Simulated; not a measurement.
**Band-structure calculation, with input and output: CsSnBr3 (part 2 of 2)**

The same run, continued: CsSnBr3 (Pm-3m, 5 atoms in the cell); DFT, dielectric-dependent PBE0 (fraction 1/eps_inf of PBE), plane waves, PAW, no spin polarisation; cutoff 420 eV, 4×4×4 k-mesh, fixed occupations. The structure derives from a Materials Project entry. The geometry comes from this level: r2SCAN.

Geometry of the input (Å; fractional positions):
```
5.8411  0.0000  0.0000
0.0000  5.8411  0.0000
0.0000  0.0000  5.8411
Cs 0.0000  0.0000  0.0000
Sn 0.5000  0.5000  0.5000
Br 0.5000  0.0000  0.5000
Br 0.5000  0.5000  0.0000
Br 0.0000  0.5000  0.5000
```

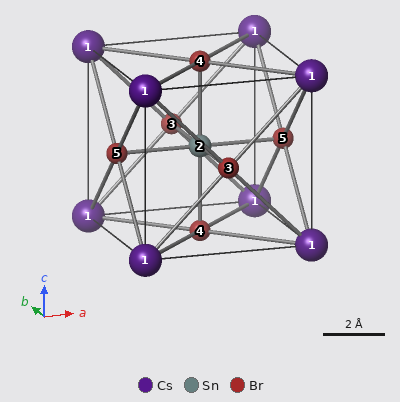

**Figure 1.** The structure as given in the input (ball-and-stick view of the cell of the calculation, seen slightly off an axis; atoms are numbered from 1 in the order of the input). An atom can appear more than once, as a periodic image.

**File bands.tsv**
```
# k_distance	band_0	band_1	band_2	band_3	band_4	band_5	band_6	band_7	band_8	band_9	band_10	band_11	band_12	band_13	band_14	band_15	band_16	band_17	band_18	band_19	band_20	band_21	band_22	band_23	band_24	band_25	band_26
# fermi_ev = 4.219634
# lock_threshold_ev = 1e-6
# [0, 0, 0] at k_distance = 0.000000
# [0, 0.5, 0] at k_distance = 0.537843
# [0.5, 0.5, 0] at k_distance = 1.075687
# [0.5, 0.5, 0.5] at k_distance = 1.613530
# levels_relative_to = fermi_ev
# free_energy_ev = -20058.137041
# largest_residual_norms_ev = 3.492e-4 4.067e-4 4.213e-4 4.569e-4 2.625e-4 7.774e-4 3.792e-4 3.780e-4 4.023e-4 3.797e-4 3.974e-4 4.190e-4 3.849e-4 9.902e-4 1.156e-3 1.267e-3 7.863e-4 7.988e-4 5.911e-4 5.930e-4 5.937e-4 3.274e-4 6.611e-4 7.606e-4 8.871e-4 5.524e-4 1.130e-3
0.000000	-23.656774	-23.656774	-23.623227	-23.623227	-23.623227	-23.425772	-16.673615	-16.111622	-16.111622	-9.640932	-9.640932	-9.640932	-6.666067	-5.714532	-5.714532	-5.714532	-3.427460	-3.427460	-3.427460	-3.273731	-3.273731	-3.273731	2.926069	3.984768	3.984768	4.649878	4.649878
0.537843	-23.656779	-23.651201	-23.623471	-23.623471	-23.623227	-23.424447	-16.509420	-16.310031	-16.109401	-9.625156	-9.625156	-9.622653	-7.893565	-5.608674	-5.608674	-4.109365	-3.610026	-3.610026	-3.561944	-3.401252	-3.401252	-2.197673	2.120328	4.402838	5.011972	5.067693	5.155624
1.075687	-23.654026	-23.648313	-23.623791	-23.623459	-23.623459	-23.423254	-16.315684	-16.311295	-16.311295	-9.649444	-9.649444	-9.613020	-8.733123	-5.440065	-4.438059	-3.731841	-3.731841	-3.692298	-3.692298	-3.666491	-2.911174	-1.072700	1.639654	1.639654	4.707726	5.166497	5.593502
1.613530	-23.648317	-23.648317	-23.623723	-23.623723	-23.623723	-23.422388	-16.306268	-16.306268	-16.306268	-9.680705	-9.680705	-9.680705	-9.439461	-4.227857	-4.227857	-4.227857	-3.659600	-3.659600	-2.898231	-2.898231	-2.898231	0.000000	1.093251	1.093251	1.093251	4.442621	5.105854
```

**File rho_z.tsv**
```
# z_ang	rho[e/angstrom^3]
# format = dft-planar-average/11
# lattice	5.841091402	0.000000000	0.000000000
# lattice	0.000000000	5.841091402	0.000000000
# lattice	0.000000000	0.000000000	5.841091402
# sites	5
# site	55	0.000000000	0.000000000	0.000000000
# site	50	2.920545701	2.920545701	2.920545701
# site	35	2.920545701	0.000000000	2.920545701
# site	35	2.920545701	2.920545701	0.000000000
# site	35	0.000000000	2.920545701	2.920545701
0.000000	2.522147e-1
0.146027	2.516039e-1
0.292055	2.476964e-1
0.438082	2.348325e-1
0.584109	2.079952e-1
0.730136	1.691514e-1
0.876164	1.273591e-1
1.022191	9.207064e-2
1.168218	6.799044e-2
1.314246	5.545607e-2
1.460273	5.336159e-2
1.606300	6.124058e-2
1.752327	7.999528e-2
1.898355	1.120760e-1
2.044382	1.609990e-1
2.190409	2.291924e-1
2.336437	3.150599e-1
2.482464	4.125765e-1
2.628491	5.109679e-1
2.774518	5.896558e-1
2.920546	6.206471e-1
3.066573	5.896558e-1
3.212600	5.109679e-1
3.358628	4.125765e-1
3.504655	3.150599e-1
3.650682	2.291924e-1
3.796709	1.609990e-1
3.942737	1.120760e-1
4.088764	7.999528e-2
4.234791	6.124058e-2
4.380819	5.336159e-2
4.526846	5.545607e-2
4.672873	6.799044e-2
4.818900	9.207064e-2
4.964928	1.273591e-1
5.110955	1.691514e-1
5.256982	2.079952e-1
5.403010	2.348325e-1
5.549037	2.476964e-1
5.695064	2.516039e-1
```

**File v_z.tsv**
```
# z_ang	v_es[eV]	v_tot[eV]
# format = dft-planar-average/11
# xc	{"exchange":"pbe","correlation":"pbe","exx":{"coeff":0.1473200028695031,"omega":null}}
# density_cutoff_ev	1680
# datasets	Cs=:simpson_from_first_knot:soft:fock:shift=0	Sn=:simpson_from_first_knot:soft:fock:shift=0	Br=:simpson_from_first_knot:soft:fock:shift=0
# lattice	5.841091402	0.000000000	0.000000000
# lattice	0.000000000	5.841091402	0.000000000
# lattice	0.000000000	0.000000000	5.841091402
# sites	5
# site	55	0.000000000	0.000000000	0.000000000
# site	50	2.920545701	2.920545701	2.920545701
# site	35	2.920545701	0.000000000	2.920545701
# site	35	2.920545701	2.920545701	0.000000000
# site	35	0.000000000	2.920545701	2.920545701
0.000000	-9.233825e-1	-8.847060e0
0.146027	-7.144157e-1	-8.517326e0
0.292055	-9.087294e-2	-7.568625e0
0.438082	9.322801e-1	-6.104813e0
0.584109	2.276031e0	-4.294434e0
0.730136	3.732590e0	-2.389379e0
0.876164	5.012863e0	-6.883552e-1
1.022191	5.953897e0	6.329752e-1
1.168218	6.568085e0	1.529601e0
1.314246	6.895130e0	1.987696e0
1.460273	6.992859e0	2.008314e0
1.606300	6.883725e0	1.704151e0
1.752327	6.530130e0	1.030851e0
1.898355	5.867142e0	-1.415400e-1
2.044382	4.731139e0	-1.888446e0
2.190409	2.961868e0	-4.318248e0
2.336437	8.481672e-1	-7.136035e0
2.482464	-1.037985e0	-9.807126e0
2.628491	-2.340750e0	-1.187769e1
2.774518	-3.041369e0	-1.314076e1
2.920546	-3.255445e0	-1.356128e1
3.066573	-3.041369e0	-1.314076e1
3.212600	-2.340750e0	-1.187769e1
3.358628	-1.037985e0	-9.807126e0
3.504655	8.481672e-1	-7.136035e0
3.650682	2.961868e0	-4.318248e0
3.796709	4.731139e0	-1.888446e0
3.942737	5.867142e0	-1.415400e-1
4.088764	6.530130e0	1.030851e0
4.234791	6.883725e0	1.704151e0
4.380819	6.992859e0	2.008314e0
4.526846	6.895130e0	1.987696e0
4.672873	6.568085e0	1.529601e0
4.818900	5.953897e0	6.329752e-1
4.964928	5.012863e0	-6.883552e-1
5.110955	3.732590e0	-2.389379e0
5.256982	2.276031e0	-4.294434e0
5.403010	9.322801e-1	-6.104813e0
5.549037	-9.087294e-2	-7.568625e0
5.695064	-7.144157e-1	-8.517326e0
```

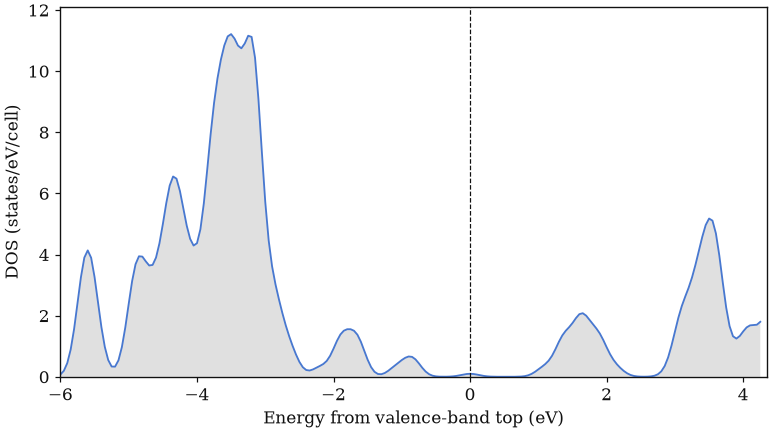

**Figure 2.** Density of states (the curve is built from the levels of the k mesh with Gaussians 0.3 eV wide, which also blur the band edges), with energies from the valence-band top. There is a gap of 1.09 eV on the k-point mesh. Small ripples come from the finite k-point mesh.

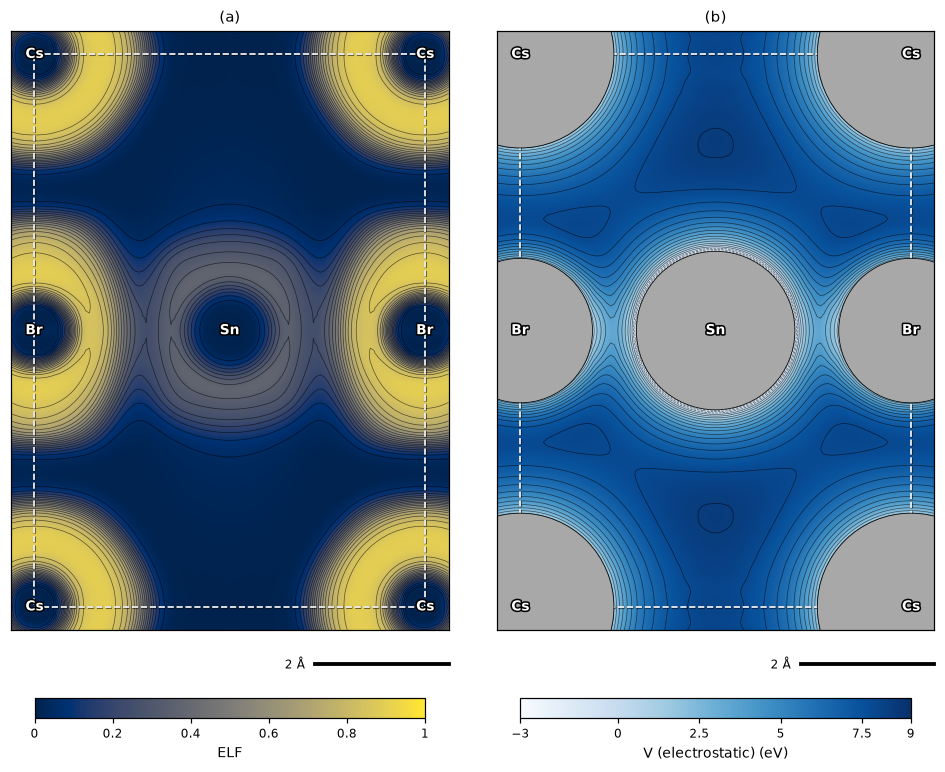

**Figure 3.** (a) ELF; (b) electrostatic potential energy of an electron on the (101̄) plane of the conventional cell. Grey discs, where drawn, cover atomic cores. Sn–Br (2.92 Å): the ELF peaks at about 0.85 in the valence shell of Br, 0.8 Å from its nucleus, and drops to about 0.25 between the two atoms. Cs–Br (4.13 Å): the ELF is about 0 at the midpoint, which marks ionic bonding with no shared pair. The strong features right at Cs lie inside the PAW spheres (semicore, d or f shells) and say nothing about bonding. Outside the cores the potential energy rises away from the atoms and is highest about 2.2 Å from the nearest atoms; outside the discs it spans about 11 eV, and its zero is arbitrary. In a PAW calculation such maps are meaningful between the atoms, not at the nuclei.

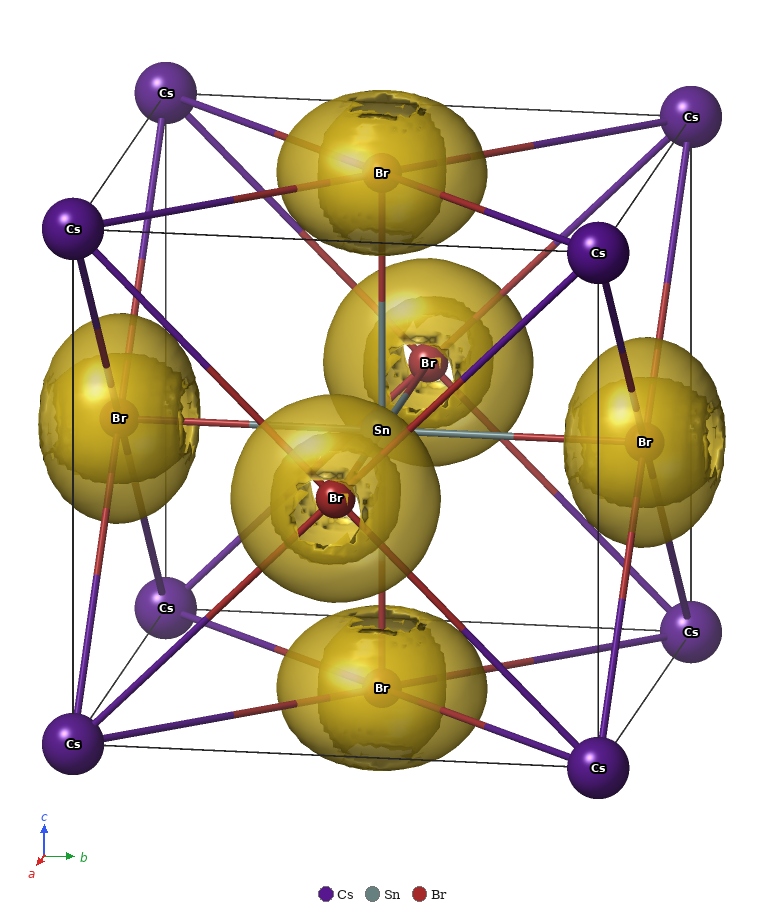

**Figure 4.** Isosurface of the electron localisation function at 0.85 (yellow), seen slightly off an axis. Core shells and regions of very low density are left out. Sticks mark near contacts. The outline is the cell set on symmetry axes. Profiles from the grid: Sn–Br (2.92 Å): the ELF peaks at about 0.85 in the valence shell of Br, 0.8 Å from its nucleus, and drops to about 0.25 between the two atoms. Cs–Br (4.13 Å): the ELF is about 0 at the midpoint (ionic bonding with no shared pair).

**Key numbers**

- outcome: converged
- space group (tolerance 0.01 Å): Pm-3m (221)
- electrons treated: 44
- free energy: −20058.1370 eV
- Fermi energy: 4.220 eV
- gap on the k-point mesh: 1.09 eV
- pressure: 0.50 GPa
- largest force (length of the vector): under 0.001 eV/Å
- wall time: 99 s (CPU time 6.1 min)
- peak memory: 3.6 GiB

Warnings of the run: the exchange loop's threshold is looser than advised for the stress; the SCF threshold is looser than advised for the printed stress.

Hardware: 4 threads of Arm Neoverse V1. The host was shared, and the program was a development build.
